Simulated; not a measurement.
Cell and atoms:

```cif
data_structure
_symmetry_space_group_name_H-M 'P 1'
_symmetry_Int_Tables_number 1
_cell_length_a 11.3620
_cell_length_b 11.3620
_cell_length_c 4.2961
_cell_angle_alpha 90.000
_cell_angle_beta 90.000
_cell_angle_gamma 120.000
_cell_volume 480.30
loop_
_atom_site_label
_atom_site_type_symbol
_atom_site_fract_x
_atom_site_fract_y
_atom_site_fract_z
_atom_site_occupancy
Se1 Se 0.82688 0.53560 0.45378 1
Se2 Se 0.13106 0.62461 0.78712 1
Se3 Se 0.04206 0.83979 0.12045 1
Se4 Se 0.83979 0.79773 0.87955 1
Se5 Se 0.53560 0.70873 0.54622 1
Se6 Se 0.62461 0.49354 0.21288 1
Se7 Se 0.49354 0.86894 0.78712 1
Se8 Se 0.79773 0.95794 0.12045 1
Se9 Se 0.70873 0.17312 0.45378 1
Se10 Se 0.50646 0.13106 0.21288 1
Se11 Se 0.20227 0.04206 0.87955 1
Se12 Se 0.29127 0.82688 0.54622 1
Se13 Se 0.16021 0.20227 0.12045 1
Se14 Se 0.46440 0.29127 0.45378 1
Se15 Se 0.37539 0.50646 0.78712 1
Se16 Se 0.17312 0.46440 0.54622 1
Se17 Se 0.86894 0.37539 0.21288 1
Se18 Se 0.95794 0.16021 0.87955 1
```

**What would you see if this were drawn?**

The element is selenium. The structure has R-3 (No. 148) symmetry and a rhombohedral (trigonal R) lattice. The cell holds 18 atoms. Se bonds to two Se in a bent arrangement at 2.34 Å. The bonds build separate Se6 groups.

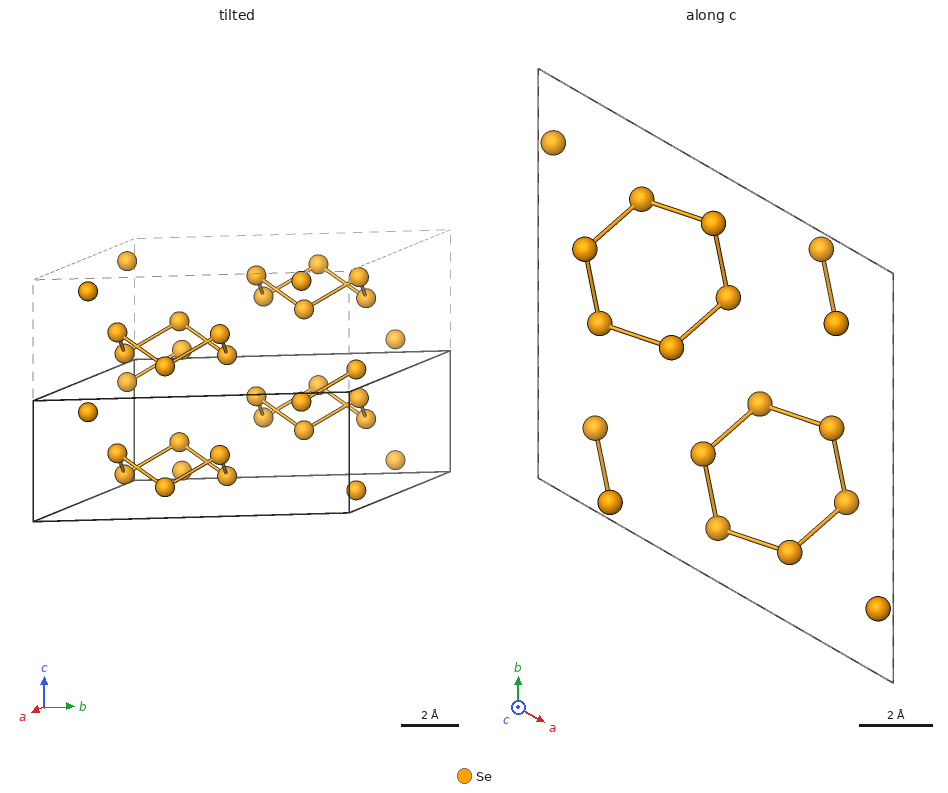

The image is a ball-and-stick drawing of a crystal, viewed slightly off an axis and along the c axis. One conventional unit cell is drawn solid; the view covers 1×1×2 cells. Colours: selenium orange.

Provenance: a structure as deposited in the Crystallography Open Database. The cell was then strained or its atoms displaced on purpose. It went into a calculation with the program.

The run behind this (6 atoms in its input) needed 4.7 s on 2 threads of Intel Xeon 6975P-C (Granite Rapids), with a peak memory of 0.66 GiB. The command was `dft run input.yaml --threads 2 --pin off --max-ram 6144MiB --backend cpu --events-out ev --progress --plain --runs-dir out`. The host was shared, and the program was a development build.
